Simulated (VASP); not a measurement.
```yaml
crystal:
  lattice:
    - [0.00000, 4.04350, 0.00000]
    - [0.00000, 0.00000, 4.04350]
    - [4.04350, 0.00000, 0.00000]
  atoms:
    - { symbol: K, position: [0.00000, 0.00000, 0.50000] }
    - { symbol: Br, position: [0.50000, 0.50000, 0.50000] }
```

Space group P4/mmm; a cell that goes back to a database of computed crystals (as listed there, or changed since), not necessarily the ambient phase; computed pressure about 6 GPa in this cell.

These are results of Kohn-Sham DFT of a periodic cell, LDA, VASP PAW LDA potentials, recommended (VASP 6.6.1), not measurements.

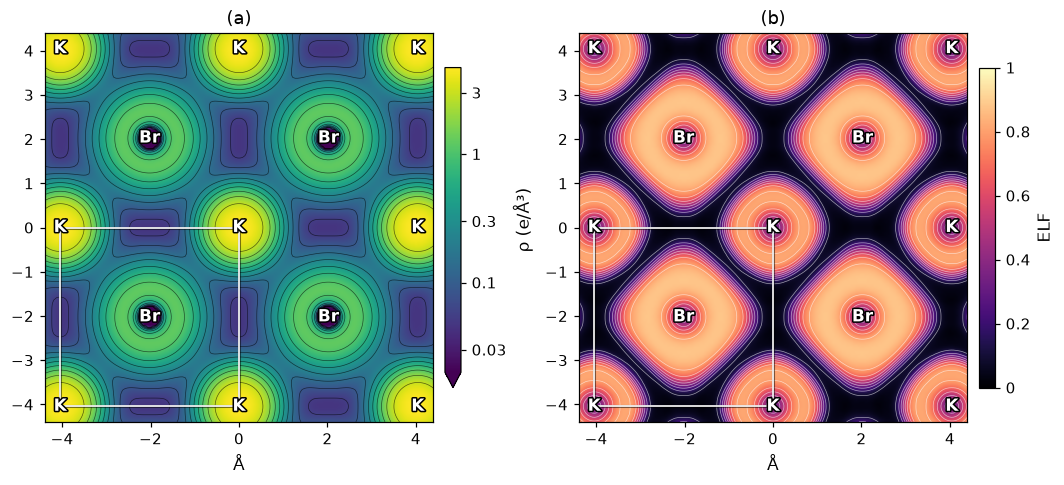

KBr. (a) valence pseudo-density; (b) electron localisation function on the (001) plane of the conventional cell.

In a PAW calculation such maps are meaningful between the atoms, not at the nuclei.

**Describe what can be read from this map.**

The section cuts through K and Br sites. K–Br (2.86 Å): ρ is about 0.2 e/Å³ halfway; the ELF is about 0.15 at the midpoint; an ionic contact with no shared pair. Between the atoms the lowest density in this plane is 0.05 e/Å³. The features right at K lie inside the PAW spheres, where the map follows smoothed inner orbitals and isn't to be read closely.

**Metal or insulator at this level of theory?**

It is gapped, with a Kohn–Sham gap of 3.3 eV on the k-point mesh (the band edges may lie off the mesh, which would make the gap smaller).

The LDA single point behind this (2 atoms in its input) needed 16 s of wall time on one MPI rank of Intel Xeon 6975P-C (Granite Rapids). Launch command: `mpirun -np 1 vasp_std > vasp.out`. The host was shared, so the time is rough.
